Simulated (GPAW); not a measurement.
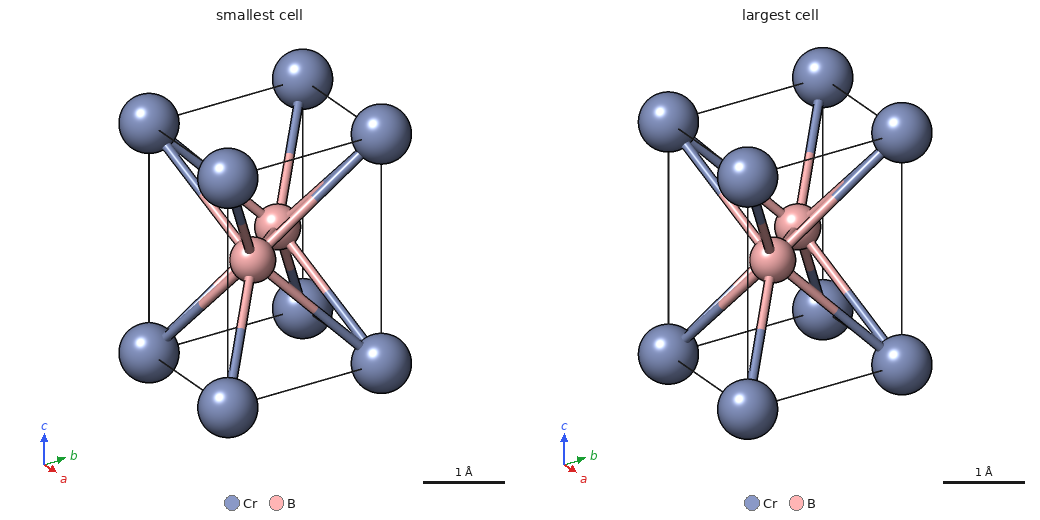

CrB₂, AlB₂ type, space group P6/mmm (No. 191), relaxed (cell and atoms, zero pressure) with five choices of dispersion term on top of PBEsol; the smallest and the largest of the relaxed conventional cells are drawn to one scale (sticks follow a distance rule). The start was a structure as deposited in the Crystallography Open Database.

Alike in all runs: GPAW 26.7.0; functional PBEsol; potentials PAW data sets generated in the run's folder for this functional; cutoff 800 eV; k mesh 7 × 7 × 6 on the run's cell of 3 atoms; occupations fermi-dirac, width 0.05 eV; collinear spin, ferromagnetic start; no spin-orbit coupling. All runs are metallic.

| level | volume (Å³/atom) | a (Å) | c (Å) | moment (μB/atom) |
| --- | --- | --- | --- | --- |
| none | ? | ? | ? | ? |
| D3(BJ) | 7.33 | 2.937 | 2.941 | 0.29 |
| D4 | 7.36 | 2.942 | 2.944 | 0.29 |
| D3 | 7.34 | 2.938 | 2.947 | 0.29 |
| D3(BJ)-ATM | 7.37 | 2.941 | 2.950 | 0.29 |

Fill in the row of none.

Volume 7.49 Å³/atom; a 2.952 Å; c 2.977 Å; moment 0.31 μB/atom. That is the largest volume of all.

Order the levels by the relaxed volume, smallest first.

D3(BJ) (7.33 Å³/atom), D3 (7.34 Å³/atom), D4 (7.36 Å³/atom), D3(BJ)-ATM (7.37 Å³/atom), none (7.49 Å³/atom). Rows within a few tenths of a per cent can't be told apart.

Caveat: each step starts from the last one's moments, so a moment once lost doesn't come back; the grids may change between steps; a cell with one magnetic atom can't hold antiferromagnetic order, which such compounds often take; pairwise dispersion terms can overbind metals strongly.

Timing: 5 timed runs behind this (inputs of 3 atoms) took 2.6 to 6.6 min of wall time each (median 3.1 min), on one thread of Intel Xeon Platinum 8375C (Ice Lake). Of these: PBEsol cell relaxation, 2.8 min; PBEsol+D3 cell relaxation, 3.1 min; PBEsol+D3(BJ) cell relaxation, 3.2 min; PBEsol+D4 cell relaxation, 6.6 min. Each time covers all that its run computed. The hosts were shared with other jobs.
